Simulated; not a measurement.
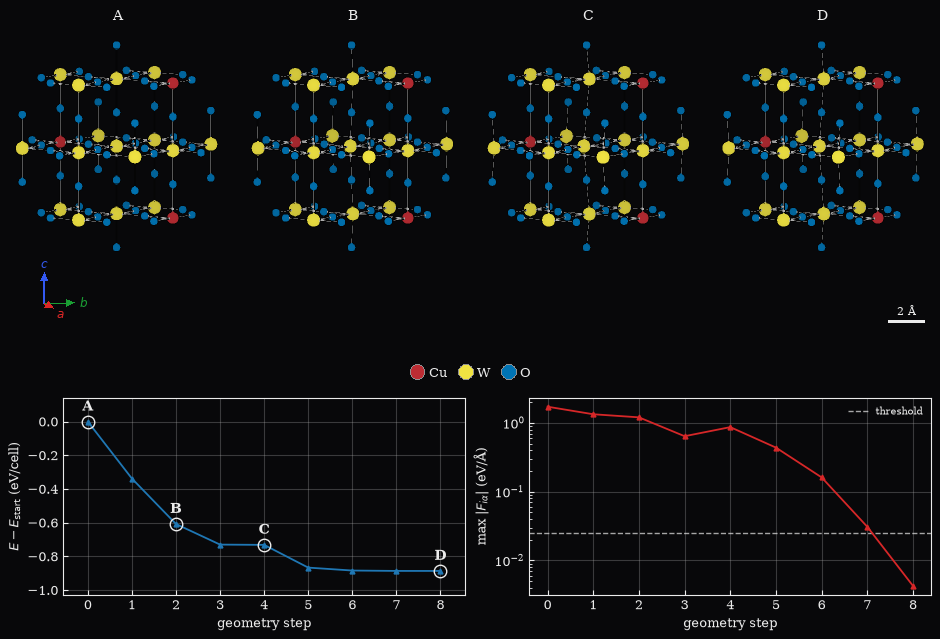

Frames of a relaxation of a defect cell of composition CuW$_{7}$O$_{24}$ (coarse preliminary run), marked on the history of the run. A ball-and-stick model of the atoms within 5.8 Å of the atom that moves most (axes of the conventional cell (2 times the calculation's cell) (origin shifted)), seen slightly off an axis. Lengths and directions refer to the drawn axes.

Case: Cu on a W site (a), charge +0, atoms relaxed at the host's cell.

Theory: DFT PBE, scalar-relativistic, plane waves, PAW. Set-up: plane-wave cutoff 420 eV; k-point mesh 1 × 1 × 1; occupations gaussian; smearing width 0.01 eV; collinear spin; atoms relaxed in a fixed cell; force threshold 0.025 eV/Å; at most 45 steps.

Q: What happens along the run?

A: The largest moves, 0.15 Å, are those of W atoms. By element the largest moves are W 0.15 Å, O 0.04 Å. Cu stays in place. The cell stays as it was. Some distances before and after: O–W 1.913 → 2.067 Å, O–W 1.913 → 1.762 Å, O–W 1.913 → 1.875 Å, Cu–O 1.913 → 1.951 Å. Among the angles between lasting bonds that change: O–W–O 180.0° → 170.0°, O–W–O 180.0° → 171.0°, W–O–W 180.0° → 174.5°. The energy falls by 0.886 eV per cell of the calculation in 8 geometry steps. The largest force component goes from 1.7 to 0.0043 eV/Å. From step 0 to 2: W and O atoms move most (0.09 Å), energy −0.608 eV per cell of the calculation. From step 2 to 4: W atoms move most (0.10 Å), energy −0.124 eV per cell of the calculation. From step 4 to 8: O atoms move most (0.04 Å), energy −0.155 eV per cell of the calculation.

```
step  E − E(0), meV/atom  largest force component, eV/Å
   0                0.00                         1.7195
   1              -10.55                         1.3354
   2              -18.99                         1.2044
   3              -22.80                         0.6401
   4              -22.85                         0.8679
   5              -27.07                         0.4371
   6              -27.61                         0.1612
   7              -27.68                         0.0308
   8              -27.68                         0.0043
```

Limits of the set-up: the periodic images lie only 7.7 Å apart, so the values are limited by the cell's size.

The PBE relaxation behind this (32 atoms in its input) needed 92 s of wall time on 4 threads of Arm Neoverse N1, with a peak memory of 0.88 GiB. Command: `dft run input.yaml --threads 4 --pin off --max-ram 8192MiB --backend cpu --events-out ev --progress --plain --runs-dir out`. The machine was shared, and the program was a development build.
